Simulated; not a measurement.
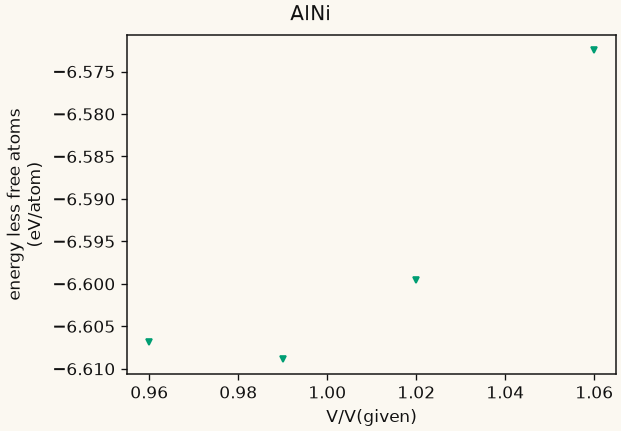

The plot gives the computed energy less free atoms against V/V(given) for AlNi, space group Pm-3m (No. 221).

Structure:
```
CELL_PARAMETERS angstrom
2.88100 0.00000 0.00000
0.00000 2.88100 0.00000
0.00000 0.00000 2.88100
ATOMIC_POSITIONS crystal
Al 0.00000 0.00000 0.00000
Ni 0.50000 0.50000 0.50000
```

Computed with an electronic-structure code: periodic Kohn-Sham DFT of a crystal at fixed atoms, scaled to the stated factor times the given cell; pressure positive in compression, energy less spherical unpolarised free atoms. Level: PBEsol, collinear spin. The state reached is without moments.

method all-electron LAPW; relativity scalar; k mesh 13×13×13; occupations Fermi–Dirac; smearing width 0.05 eV; basis error target 0.5 (meV/atom); nucleus Gaussian.

V(given) is 11.96 Å³/atom.

From this curve and the settings, what does the calculation give for the pressure at the same points?

The pressure falls from 3.7 GPa at V/V(given) 0.96 to −11.5 GPa at 1.06, and changes sign near 0.98.

```json
{"V/V(given)": "0.96", "pressure (GPa)": "3.7"}
{"V/V(given)": "0.99", "pressure (GPa)": "-1.8"}
{"V/V(given)": "1.02", "pressure (GPa)": "-6.4"}
{"V/V(given)": "1.06", "pressure (GPa)": "-11.5"}
```

Limits of the calculation: the moment on Ni can depend on the start.

Run times: 4 timed runs behind this (inputs of 2 atoms) took 38 to 40 s of wall time each, on one thread of Arm Neoverse V1. Launch command: `dft run input.yaml --threads 1 --pin off --max-ram 3072MiB --backend cpu --events-out ev --progress --plain --runs-dir out`. The hosts were shared, so the times are rough. The program was a development build.
